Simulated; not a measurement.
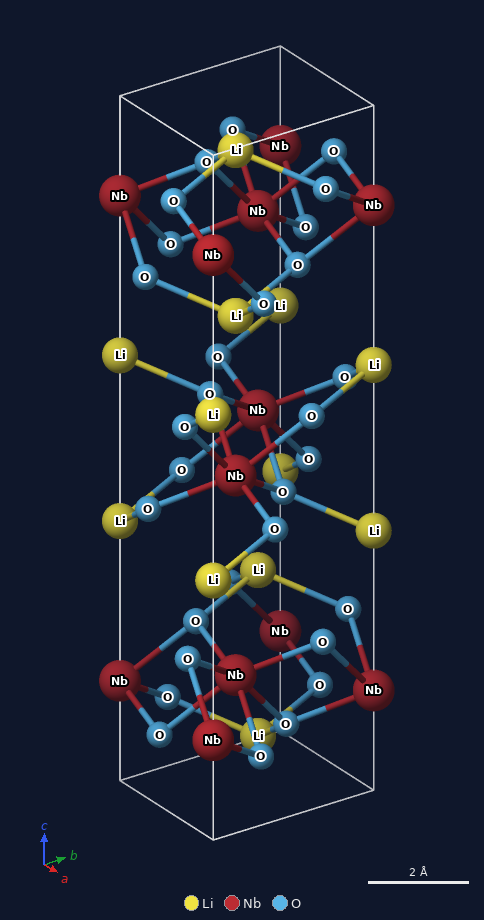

Shown here is a ball-and-stick view of the crystal, taken slightly off an axis. The wireframe shows the conventional unit cell. Cell: a = 5.18 Å, b = 5.18 Å, c = 14.28 Å, α = 90.00°, β = 90.00°, γ = 120.00°.

About the cell: it is a structure as deposited in the Crystallography Open Database, scaled to 98.4 % of the listed volume, and it is unrelaxed. The program was used for an electronic-structure calculation on it.

### Explain the picture.

It has the composition LiNbO3. The lattice is rhombohedral (trigonal R) and the space group R-3 (No. 148). Cell content 6 Li, 6 Nb, 18 O; Z = 6. Counting atoms within bonding range gives coordination numbers of Li 3, Nb 6 and O 3. Not all metal-metal contacts are counted.

Computational set-up: DFT, PAW plane waves, r2SCAN, plane waves up to 500 eV, k-points about 0.24 Å⁻¹ apart, Gaussian smearing of 0.028 eV, no spin polarisation.

### What does the calculation say: metal or gapped?

An insulator at this level, with a gap of 4.24 eV on the k-mesh.

### Give the Bader charge of each element.

Li +0.92 e; Nb +2.83 e; O -1.25 e.

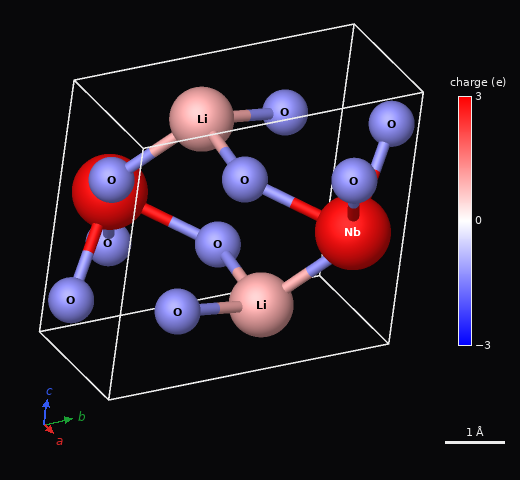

The atoms coloured by those charges. The run's cell of 10 atoms is drawn in a reduced setting, so axes and origin can differ from the first picture.

### Has the structure come to rest?

No. The largest force is 1.12 eV/Å, on O. The pressure is 5.5 GPa, so the cell would expand.

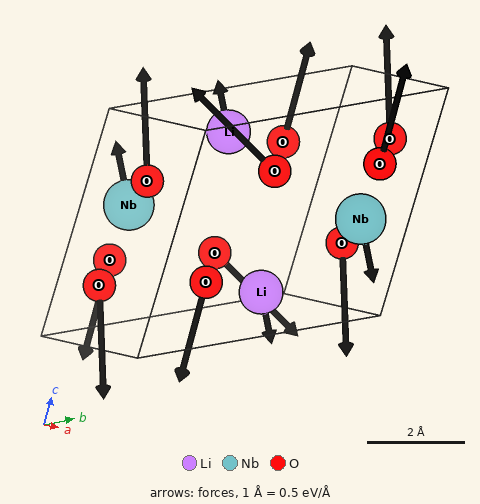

The forces as arrows. The run's cell of 10 atoms is drawn in a reduced setting, so axes and origin can differ from the first picture.

Timing: the run behind this (10 atoms in its input) took 98 s (wall time) on one thread (processor not recorded). The program was a development build.
